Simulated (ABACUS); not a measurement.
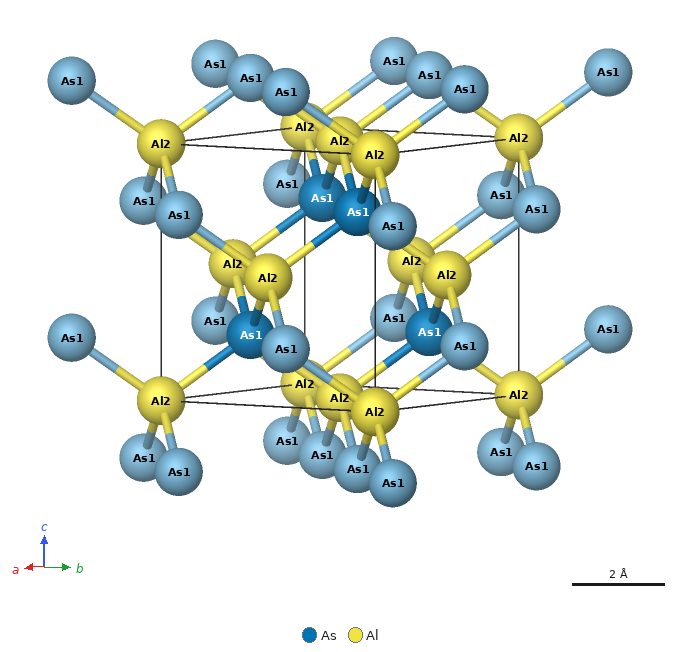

Fig. 1: The input geometry (ball-and-stick view of the cell 4 times as large as that of the calculation, set on its symmetry axes, seen at an oblique angle; neighbours outside the cell are drawn fainter; atoms are numbered from 1 in the order of the input). Near neighbours in the crystal (not all of them lie inside the picture): As has 4 Al at 2.45 Å; Al has 4 As at 2.45 Å.

**Band-structure run, with input and output: AlAs (part 1 of 2)**

AlAs (2 atoms in the cell), computed with Kohn-Sham DFT of a periodic cell, PBE, spin-orbit coupling, PseudoDojo NC FR 0.4 PBE stringent, no spin polarisation (ABACUS 3.10.1).

The structure derives from an entry of the Crystallography Open Database. It belongs to a series of runs on one base structure; here: bands on the converged density.

Input
```
INPUT_PARAMETERS
suffix              AlAs
calculation         nscf
basis_type          lcao
pseudo_dir          ./
orbital_dir         ./
symmetry            -1
dft_functional      pbe
ecutwfc             105.0
pseudo_rcut         10
nspin               4
nbands              46
ks_solver           genelpa
smearing_method     fd
smearing_sigma      0.00367493
scf_thr             1e-07
scf_nmax            100
mixing_type         broyden
mixing_beta         0.4
noncolin            0
lspinorb            1
init_chg            file
out_band            1
```

File STRU
```
ATOMIC_SPECIES
As 74.9216 As.upf
Al 26.9815 Al.upf

NUMERICAL_ORBITAL
As_confined-atom_7au_3s3p2d.orb
Al_confined-atom_8au_2s2p1d.orb

LATTICE_CONSTANT
1.8897261246

LATTICE_VECTORS
-2.8304000000 0.0000000000 2.8304000000
0.0000000000 2.8304000000 2.8304000000
-2.8304000000 2.8304000000 0.0000000000

ATOMIC_POSITIONS
Direct

As
0.0
1
0.2500000000 0.2500000000 0.2500000000 1 1 1

Al
0.0
1
0.0000000000 0.0000000000 0.0000000000 1 1 1
```

File KPT
```
K_POINTS
12
Line
0.00000000 0.00000000 0.00000000 10 // G
0.50000000 0.00000000 0.50000000 10 // X
0.50000000 0.25000000 0.75000000 10 // W
0.37500000 0.37500000 0.75000000 10 // K
0.00000000 0.00000000 0.00000000 10 // G
0.50000000 0.50000000 0.50000000 10 // L
0.62500000 0.25000000 0.62500000 10 // U
0.50000000 0.25000000 0.75000000 10 // W
0.50000000 0.50000000 0.50000000 10 // L
0.37500000 0.37500000 0.75000000 1 // K
0.62500000 0.25000000 0.62500000 10 // U
0.50000000 0.00000000 0.50000000 1 // X
```

Run as:
```bash
OMP_NUM_THREADS=1 mpirun -np 4 abacus > log
```

Output
```
ABACUS v3.10.1

               Atomic-orbital Based Ab-initio Computation at UStc

 ------------------------------------------------------------------------------------

 READING GENERAL INFORMATION
                           global_out_dir = OUT.AlAs/
                           global_in_card = INPUT
                               pseudo_dir = ./
                              orbital_dir = ./
                                    DSIZE = 4
                                    GSIZE = 1

 READING UNITCELL INFORMATION
                                    ntype = 2
                  lattice constant (Bohr) = 1.88973
              lattice constant (Angstrom) = 1

 READING ATOM TYPE 1
                               atom label = As
                      L=0, number of zeta = 3
                      L=1, number of zeta = 3
                      L=2, number of zeta = 2
             number of atom for this type = 1
               magnetization of element 1 = [ 0, 0, 0 ]

 READING ATOM TYPE 2
                               atom label = Al
                      L=0, number of zeta = 2
                      L=1, number of zeta = 2
                      L=2, number of zeta = 1
             number of atom for this type = 1
               magnetization of element 2 = [ 0, 0, 0 ]

                        TOTAL ATOM NUMBER = 2
DIRECT COORDINATES
    atom                   x                   y                   z     mag                  vx                  vy                  vz
taud_As1            0.2500000000        0.2500000000        0.2500000000  0.0000        0.0000000000        0.0000000000        0.0000000000
taud_Al1            0.0000000000        0.0000000000        0.0000000000  0.0000        0.0000000000        0.0000000000        0.0000000000

                          Volume (Bohr^3) = 306.034
                             Volume (A^3) = 45.3495

 Lattice vectors: (Cartesian coordinate: in unit of a_0)
              -2.8304                  +0             +2.8304
                   +0             +2.8304             +2.8304
              -2.8304             +2.8304                  +0
 Reciprocal vectors: (Cartesian coordinate: in unit of 2 pi/a_0)
            -0.176653           -0.176653           +0.176653
            +0.176653           +0.176653           +0.176653
            -0.176653           +0.176653           -0.176653
 The esolver type has been set to : ksdft_lcao

                PAO radial cut off (Bohr) = 10

 Read in pseudopotential file is As.upf
                     pseudopotential type = NC
          exchange-correlation functional = PBE
                 nonlocal core correction = 1
                        valence electrons = 23
                                     lmax = 2
                           number of zeta = 8
                     number of projectors = 10
                           L of projector = 0
                           L of projector = 0
                           L of projector = 1
                           L of projector = 1
                           L of projector = 1
                           L of projector = 1
                           L of projector = 2
                           L of projector = 2
                           L of projector = 2
                           L of projector = 2
                PAO radial cut off (Bohr) = 10

 Read in pseudopotential file is Al.upf
                     pseudopotential type = NC
          exchange-correlation functional = PBE
                 nonlocal core correction = 1
                        valence electrons = 3
                                     lmax = 2
                           number of zeta = 3
                     number of projectors = 10
                           L of projector = 0
                           L of projector = 0
                           L of projector = 1
                           L of projector = 1
                           L of projector = 1
                           L of projector = 1
                           L of projector = 2
                           L of projector = 2
                           L of projector = 2
                           L of projector = 2
     initial pseudo atomic orbital number = 34

 SETUP THE ELECTRONS NUMBER
            electron number of element As = 23
      total electron number of element As = 23
            electron number of element Al = 3
      total electron number of element Al = 3
            AUTOSET number of electrons:  = 26
                           occupied bands = 26
                                   NLOCAL = 70
                                   NBANDS = 46
                                   NBANDS = 46
                                   NLOCAL = 70

%%%%%%%%%%%%%%%%%%%%%%%%%%%%%%%%%%%%%%%%%%%%%%%%%%%%%%%%%%%%%%%%%%%%%%%%%%%%%%%%%%%%%%%%%%%%%%%%%%%%%%%%%%
 Warning: the number of valence electrons in pseudopotential > 5 for As: [Ar] 3d10 4s2 4p3
 Pseudopotentials with additional electrons can yield (more) accurate outcomes, but may be less efficient.
 If you're confident that your chosen pseudopotential is appropriate, you can safely ignore this warning.
%%%%%%%%%%%%%%%%%%%%%%%%%%%%%%%%%%%%%%%%%%%%%%%%%%%%%%%%%%%%%%%%%%%%%%%%%%%%%%%%%%%%%%%%%%%%%%%%%%%%%%%%%%

 SETUP THE PLANE WAVE BASIS
 energy cutoff for charge/potential (unit:Ry) = 420
            fft grid for charge/potential = [ 50, 50, 50 ]
                        fft grid division = [ 5, 5, 5 ]
        big fft grid for charge/potential = [ 10, 10, 10 ]
                                     nbxx = 300
                                     nrxx = 37500

 SETUP PLANE WAVES FOR CHARGE/POTENTIAL
                    number of plane waves = 44399
                         number of sticks = 1651

 PARALLEL PW FOR CHARGE/POTENTIAL
     PROC   COLUMNS(POT)             PW
        1            413          11099
        2            413          11101
        3            413          11101
        4            412          11098
 --------------- sum -------------------
        4           1651          44399
                            number of |g| = 407
                                  max |g| = 37.947
                                  min |g| = 0.0936194

----------- Double Check Mixing Parameters Begin ------------
mixing_type: broyden
mixing_beta: 0.4
mixing_gg0: 1
mixing_gg0_min: 0.1
mixing_beta_mag: 1.6
mixing_gg0_mag: 0
mixing_ndim: 8
----------- Double Check Mixing Parameters End ------------

 SETUP K-POINTS
                                    nspin = 4
                                   nkstot = 102
K-POINTS DIRECT COORDINATES
 KPOINTS    DIRECT_X    DIRECT_Y    DIRECT_Z  WEIGHT
       1  0.00000000  0.00000000  0.00000000  1.0000
       2  0.05000000  0.00000000  0.05000000  1.0000
       3  0.10000000  0.00000000  0.10000000  1.0000
       4  0.15000000  0.00000000  0.15000000  1.0000
       5  0.20000000  0.00000000  0.20000000  1.0000
       6  0.25000000  0.00000000  0.25000000  1.0000
       7  0.30000000  0.00000000  0.30000000  1.0000
       8  0.35000000  0.00000000  0.35000000  1.0000
       9  0.40000000  0.00000000  0.40000000  1.0000
      10  0.45000000  0.00000000  0.45000000  1.0000
      11  0.50000000  0.00000000  0.50000000  1.0000
      12  0.50000000  0.02500000  0.52500000  1.0000
      13  0.50000000  0.05000000  0.55000000  1.0000
      14  0.50000000  0.07500000  0.57500000  1.0000
      15  0.50000000  0.10000000  0.60000000  1.0000
      16  0.50000000  0.12500000  0.62500000  1.0000
      17  0.50000000  0.15000000  0.65000000  1.0000
      18  0.50000000  0.17500000  0.67500000  1.0000
      19  0.50000000  0.20000000  0.70000000  1.0000
      20  0.50000000  0.22500000  0.72500000  1.0000
      21  0.50000000  0.25000000  0.75000000  1.0000
      22  0.48750000  0.26250000  0.75000000  1.0000
      23  0.47500000  0.27500000  0.75000000  1.0000
      24  0.46250000  0.28750000  0.75000000  1.0000
      25  0.45000000  0.30000000  0.75000000  1.0000
      26  0.43750000  0.31250000  0.75000000  1.0000
      27  0.42500000  0.32500000  0.75000000  1.0000
      28  0.41250000  0.33750000  0.75000000  1.0000
      29  0.40000000  0.35000000  0.75000000  1.0000
      30  0.38750000  0.36250000  0.75000000  1.0000
[... 72 further k points ...]

           k-point number in this process = 102
       minimum distributed K point number = 102

[... K-POINTS CARTESIAN COORDINATES: 102 rows ...]

[... K-POINTS DIRECT COORDINATES: 102 rows ...]

 SETUP PLANE WAVES FOR WAVE FUNCTIONS
     energy cutoff for wavefunc (unit:Ry) = 105
              fft grid for wave functions = [ 50, 50, 50 ]
                    number of plane waves = 6735
                         number of sticks = 475

 PARALLEL PW FOR WAVE FUNCTIONS
     PROC   COLUMNS(POT)             PW
        1            118           1684
        2            119           1683
        3            119           1684
        4            119           1684
 --------------- sum -------------------
        4            475           6735

 SET NONLOCAL PSEUDOPOTENTIAL PROJECTORS
 SET NONLOCAL PSEUDOPOTENTIAL PROJECTORS
 max number of nonlocal projetors among all species is 10

 -------------------------------------------
 NONSELF-CONSISTENT
 -------------------------------------------

 SETUP SEARCHING RADIUS FOR PROGRAM TO SEARCH ADJACENT ATOMS
                  longest orb rcut (Bohr) = 8
   longest nonlocal projector rcut (Bohr) = 1.78
                     search radius (Bohr) = 19.6
              searching radius is (Bohr)) = 19.6
         searching radius unit is (Bohr)) = 1.89
                         PeriodicBoundary = 1
                        Radius(unit:lat0) = 10.4
                                   glayer = [ 5, 5, 5 ]
                             glayer_minus = [ 4, 4, 4 ]

Find the coordinate range of the input atom(unit:lat0).
                                  min_tau = [ -24.1, -22.6, -22.6 ]
                                  max_tau = [ 22.6, 24.1, 24.1 ]
                                BoxNumber = [ 9, 9, 9 ]

 SETUP EXTENDED REAL SPACE GRID FOR GRID INTEGRATION
                          real space grid = [ 50, 50, 50 ]
                 big cell numbers in grid = [ 10, 10, 10 ]
             meshcell numbers in big cell = [ 5, 5, 5 ]
                        extended fft grid = [ 13, 13, 13 ]
                dimension of extened grid = [ 37, 37, 37 ]
                            UnitCellTotal = 125
              Atom number in sub-FFT-grid = 2
    Local orbitals number in sub-FFT-grid = 70
                                ParaV.nnr = 83992
                                 init_chg = file
 try to read charge from file
 Read in the charge density: OUT.AlAs//AlAs-CHARGE-DENSITY.restart

 LCAO ALGORITHM --------------- ION=   1  ELEC=   1--------------------------------
[... levels at 102 k points of this process ...]

total magnetism (Bohr mag/cell)	5.13740e-13	1.38073e-13	3.51380e-13
       absolute magnetism (Bohr mag/cell) = 2.36961e-12

 Density error is 0.00000000000
----------------------------------------------------------
     Energy           Rydberg                 eV
----------------------------------------------------------
 E_KohnSham     -615.1353699914      -8369.3460732217
 E_KS(sigma->0) -615.1353699856      -8369.3460731424
 E_Harris       -615.1353699914      -8369.3460732217
 E_band         -97.8870786148       -1331.8220297358
 E_one_elec     -601.8002449877      -8187.9123896290
 E_Hartree      285.0816732557       3878.7351516513
 E_xc           -57.4860860783       -782.1383263835
 E_Ewald        -240.9307121694      -3278.0305087018
 E_entropy(-TS) -0.0000000117        -0.0000001586
 E_descf        0.0000000000         0.0000000000
 E_exx          0.0000000000         0.0000000000
 E_Fermi        0.5732861269         7.7999579096
```
